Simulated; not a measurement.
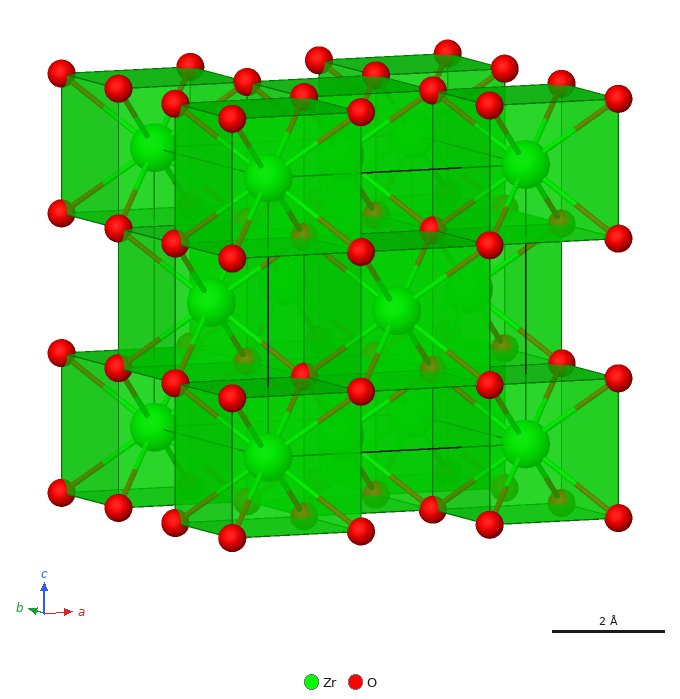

The structure as given in the input (polyhedral view of the cell 4 times as large as that of the calculation, set on its symmetry axes, seen slightly off an axis; polyhedra are completed across the faces of the cell).

**Single-point calculation of ZrO₂**

System: ZrO₂ (3 atoms in the cell).
Method: DFT PBEsol, scalar-relativistic, plane waves, PAW, no spin polarisation.

The structure derives from an entry of the Crystallography Open Database. It belongs to a series of runs on one base structure; here: band edges and mean potential of the bulk.

Input file
```yaml
crystal:
  lattice:
    - [0.0, 2.5321252561, 2.5321252561]
    - [2.5321252561, 0.0, 2.5321252561]
    - [2.5321252561, 2.5321252561, 0.0]
  atoms:
    - { symbol: Zr, position: [0.0, 0.0, 0.0] }
    - { symbol: O, position: [0.25, 0.25, 0.25] }
    - { symbol: O, position: [0.75, 0.75, 0.75] }
basis:
  ecutwfc: 420
kpoints:
  mp_grid: { grid: [8, 8, 8] }
  band_path: { path: [VBM, CBM], npoints: 2 }
hamiltonian:
  xc: pbesol
scf:
  occupations: { method: gaussian, width: 0.02 }
output:
  forces: true
  stress: true
  eigenvalues: true
```

Machine: 4 threads of Arm Neoverse V1, 24 GiB of memory available, shared host.

Command:
```bash
dft run input.yaml --threads 4 --pin off --max-ram 10240MiB --backend cpu --events-out ev --progress --plain --runs-dir out
```

The program's output
```
Engine: dft, aarch64-unknown-linux-gnu
Pseudopotentials: kind: paw
Pseudopotential: Zr, paw, valence charge 12, recommended cutoff 420 eV (normal), Zr.paw
Pseudopotential: O, paw, valence charge 6, recommended cutoff 420 eV (normal), O.paw
Functional definition: PBEsol
  exchange = pbesol_x
  correlation = pbesol_c
Crystal: 3 atoms, lattice volume = 32.470 Å³
Basis set: ecut = 420 eV, 609 PW (Γ), exchange–correlation on 48×48×48 points (8 copies of the dense FFT grid, shifted against one another)
Bands: 16, of which v1, the nominal top of the filled ones, is band 12 counted from 1 (11 counted from 0)
Symmetry: 48 space group operations
Space group: Fm-3m (ITA 225), of the structure as read, at distance tolerance 3.2e-5 Å
k-points: 29 of 512
Non-local potential: Zr, projectors of the file, l = 0: 3, l = 1: 2, l = 2: 2, l = 3: 2
Non-local potential: O, projectors of the file, l = 0: 2, l = 1: 2, l = 2: 1
PAW form: soft (Blöchl's): semilocal exchange-correlation on the pseudo side does not see the compensation charge
PAW frozen core: Zr, regenerated for the run's functional, and the local potential with it (the file was generated under x = pbe(κ = 0.804, μ = 0.2195149727645171), c = pbe(β = 0.06672455060314922))
PAW frozen core: O, regenerated for the run's functional, and the local potential with it (the file was generated under x = pbe(κ = 0.804, μ = 0.2195149727645171), c = pbe(β = 0.06672455060314922))
PAW one-centre angular grid: Zr, 590 points (default); XC on 64 Gauss nodes
PAW one-centre angular grid: O, 110 points (default); XC on 64 Gauss nodes
Initial density: superposition of atomic densities (neutral atoms: chi_scale 0, normalization atom), corrected by the library's trained network
Initial wavefunctions: pseudopotential atomic-orbital guess
Functional: x = pbesol(κ = 0.804, μ = 0.12345679012345678), c = pbesol(β = 0.046)
SCF iter   1: F=—  HF=-5255.646424 eV  |F-HF|=—  |Δ(HF+E_count)|=         —  Δρ=1.65e-2  dr2=7.09e-2  ethr=1.77e-3  ⟨swp⟩=6.0  Hψ=2223  notcnv=0
preconditioner: auto → none  [insulator: Δε(μ)=3.126 eV  Ē_g=17.227 eV  σ=0.020 eV  W_gap=1.00  n_scr=14 (ndim 8)  ℏωp=30.6 eV  f_vac=0.023  D(μ)=0.00/eV (n_scr^D=0)  ε∞_Penn≈4.1]
SCF iter   2: F=—  HF=-5255.637593 eV  |F-HF|=—  |Δ(HF+E_count)|=   8.83e-3  Δρ=1.12e-2  dr2=3.54e-2  ethr=2.95e-4  ⟨swp⟩=2.0  Hψ=1025  notcnv=0
SCF iter   3: F=—  HF=-5255.628323 eV  |F-HF|=—  |Δ(HF+E_count)|=   9.27e-3  Δρ=1.39e-3  dr2=4.07e-4  ethr=1.47e-4  ⟨swp⟩=2.0  Hψ=760  notcnv=0
SCF iter   4: F=—  HF=-5255.628281 eV  |F-HF|=—  |Δ(HF+E_count)|=   4.23e-5  Δρ=3.71e-4  dr2=1.51e-5  ethr=1.69e-6  ⟨swp⟩=2.0  Hψ=787  notcnv=0
SCF iter   5: F=—  HF=-5255.628229 eV  |F-HF|=—  |Δ(HF+E_count)|=   5.15e-5  Δρ=4.48e-5  dr2=5.71e-7  ethr=6.31e-8  ⟨swp⟩=2.7  Hψ=818  notcnv=0
SCF iter   6: F=-5255.628229 eV  HF=-5255.628229 eV  |F-HF|=2.91e-9  |Δ(HF+E_count)|=   9.77e-8  Δρ=5.68e-6  dr2=3.82e-9  ethr=4.17e-10  ⟨swp⟩=5.4  Hψ=2126  notcnv=0
SCF 1 converged in 6 iterations: F = -5255.628229 eV  dr2 = 3.82e-9
  greatest PAW one-centre occupation: 0.996 electrons in one spin orbital (limit 2), on the Zr atom at site 0 (counted from 0), in its partial waves of l = 0
```

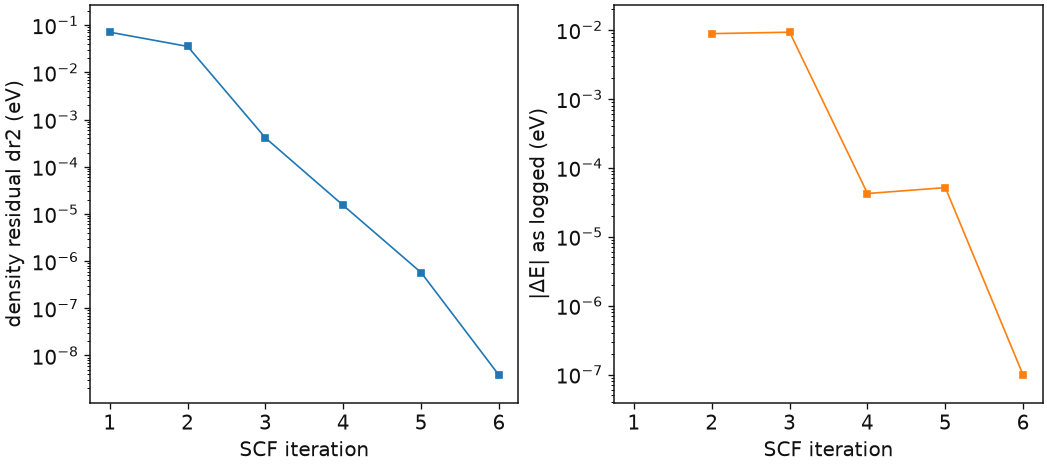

Convergence of the self-consistent field: density residual dr2 and size of the energy change against the SCF iteration. The residual falls at every step.

```
NSCF: frozen V_eff on 16 k-points
NSCF: frozen V_eff on 16 k-points
NSCF: frozen V_eff on 16 k-points
NSCF: frozen V_eff on 4 k-points
NSCF: frozen V_eff on 8 k-points
NSCF: frozen V_eff on 5 k-points
NSCF: frozen V_eff on 5 k-points
NSCF: frozen V_eff on 5 k-points
NSCF: frozen V_eff on 3 k-points
NSCF: frozen V_eff on 3 k-points
SCF converged after 6 iterations
Free energy (F): -5255.628229 eV
Harris-Foulkes:  -5255.628229 eV  (|F-HF|=2.91e-9)
Internal energy: -5255.628229 eV  (E = F + TS)
E sigma→0 (E₀):  -5255.628229 eV
Fermi energy:    13.928132 eV
--- Per-component energies (eV) ---
  E_band       = -57.526045
  E_kinetic    = 687.218190
  E_local      = -1126.459352  (includes V_loc(G=0)·N_el)
  E_nonlocal   = 173.431522
  E_hartree    = 370.244462
  E_xc         = -308.976165
  E_vxc        = -381.051858  (∫ρ·V_xc dr)
  E_paw        = -3203.481426  (= ΣΔE_a)
  E_vpaw       = -151.158257  (= ΣTr[D̂ρ^β])
  E_aug_tail   = 0.005034  (compensation charges beyond the density's cutoff)
  E_ewald      = -1847.846791
  E_core_change = 0.236296  (= ΣΔE_core)
  E_smearing   = -0.000000  (= −TS)
  E_closure    = -0.000000  (closes the sum)
  Σ components = -5255.628229   (vs F -5255.628229, Δ=0.00e0)
--- Forces (eV/Å), atoms counted from 1 ---
  atom   1  Zr    -0.00000000     0.00000000     0.00000000
  atom   2  O      0.00000000    -0.00000000    -0.00000000
  atom   3  O      0.00000000     0.00000000    -0.00000000
  max |Σ_I F_I| component: 2.31e-18 eV/Å
--- Stress (GPa, compression-positive) ---
       -0.028095       0.000000       0.000000
        0.000000      -0.028095       0.000000
       -0.000000       0.000000      -0.028095
  P = ⅓ Tr σ = -0.0281 GPa (-0.281 kbar)
--- Band table (eV; the first three rows and the last of 29) ---
  k-point 0: bands = ["-35.6141", "-13.4740", "-13.4740", "-13.4740", "-5.9523", "-3.2802", "6.8910", "6.8910", "6.8910", "11.7182", "11.7182", "11.7182", "15.5923", "15.5923", "18.7462", "21.8439"]
  k-point 1: bands = ["-35.6065", "-13.5977", "-13.4854", "-13.4854", "-5.7202", "-3.4461", "7.0456", "7.0456", "7.3274", "11.3400", "11.4255", "11.4255", "15.8957", "15.8957", "19.2238", "21.2920"]
  k-point 2: bands = ["-35.5880", "-13.8743", "-13.5127", "-13.5127", "-5.2276", "-3.7350", "7.4232", "7.4232", "8.3470", "10.5937", "10.9221", "10.9221", "16.3283", "16.3283", "19.0972", "21.1586"]
  k-point 28: bands = ["-35.5445", "-13.9887", "-13.9887", "-13.6704", "-4.1063", "-4.1063", "7.3838", "7.4827", "9.8350", "9.8350", "10.8551", "12.0558", "16.7115", "16.8732", "18.6766", "18.6766"]
```

Summary

```csv
quantity,value
outcome,converged
space group (tolerance 0.01 Å),Fm-3m (225)
electrons treated,24
free energy,−5255.6282 eV
Fermi energy,13.928 eV
gap on the k-point mesh,3.33 eV
gap on the band path,3.33 eV
pressure,−0.03 GPa
largest force (length of the vector),under 0.001 eV/Å
wall time,0.94 s (CPU time 2.5 s)
peak memory,0.29 GiB
```
